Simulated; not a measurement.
# ZrO2: what the fields show

```yaml
crystal:
  lattice:
    - [3.53961, 0.00000, 0.00000]
    - [0.00000, 3.53961, 0.00000]
    - [0.00000, 0.00000, 5.08537]
  atoms:
    - { symbol: Zr, position: [0.00000, 0.00000, 0.00000] }
    - { symbol: Zr, position: [0.50000, 0.50000, 0.50000] }
    - { symbol: O, position: [0.00000, 0.50000, 0.21038] }
    - { symbol: O, position: [0.00000, 0.50000, 0.71038] }
    - { symbol: O, position: [0.50000, 0.00000, 0.28962] }
    - { symbol: O, position: [0.50000, 0.00000, 0.78962] }
```

Space group P4₂/nmc; computed pressure about 3 GPa in this cell.

The calculation used DFT, LDA, PAW with the program's default frozen-core files, scalar-relativistic; relaxation of atoms.

In a PAW calculation such maps are meaningful between the atoms, not at the nuclei.

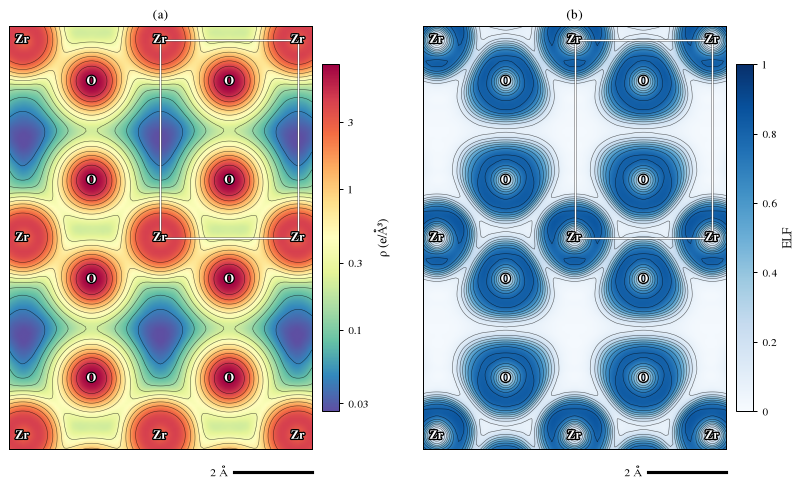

Figure 1. (a) valence charge density (pseudo); (b) electron localisation function on the (100) plane of the conventional cell.

### Describe what can be read from this map.

The plane passes through Zr and O nuclei. Zr–O (2.07 Å): ρ at the midpoint is about 0.74 e/Å³; the ELF peaks at about 0.85 in the valence shell of O, 0.6 Å from its nucleus, and drops to about 0.25 between the two atoms: no localised pair shows between them. Zr–O (2.30 Å): ρ is about 0.41 e/Å³ halfway; the ELF peaks at about 0.85 in the valence shell of O, 0.6 Å from its nucleus, and drops to about 0.15 between the two atoms: no localised pair shows between them. Between the atoms the lowest density in this plane is 0.03 e/Å³. The features right at Zr lie inside the PAW spheres, where the map follows smoothed inner orbitals and isn't to be read closely.

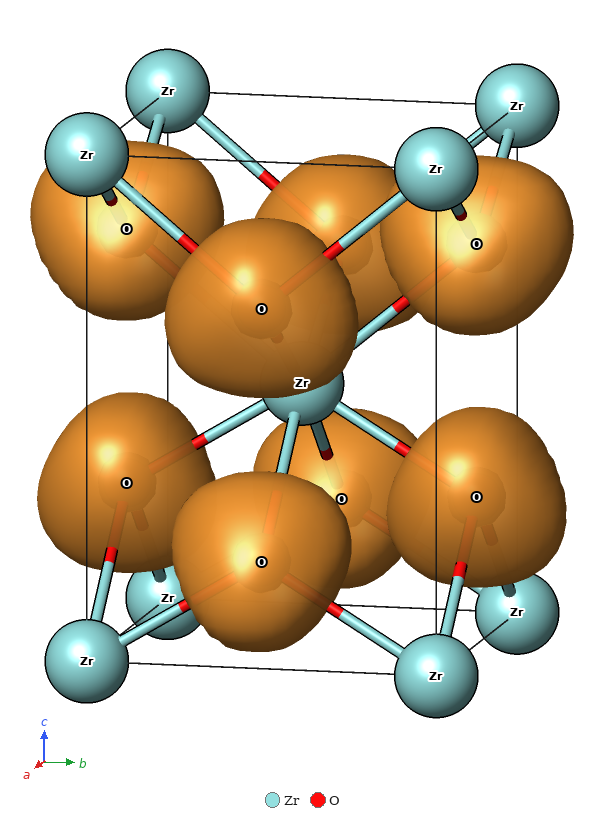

Figure 2. Isosurface of the ELF at 0.6 (orange), seen slightly off an axis. Only the valence region is drawn (cores and ρ < 0.01 e/Å³ removed). Sticks mark near contacts.

### Where are the electrons localised?

At this value the surface marks out four regions wrapped around O (the valence shell of each), counted in one cell of 6 atoms. Regions shared between cells count once.

### Metal or insulator at this level of theory?

It is gapped, with a Kohn–Sham gap of 4.0 eV on the k-point mesh (the band edges may lie off the mesh, which would make the gap smaller).

The LDA relaxation behind this (6 atoms in its input) took 4.3 s of wall time on 2 threads of Arm Neoverse V2, with a peak memory of 0.35 GiB. Command: `dft run input.yaml --threads 2 --pin off --max-ram 6144MiB --backend cpu --events-out ev --progress --plain --runs-dir out`. The host was shared with other jobs. The program was a development build.
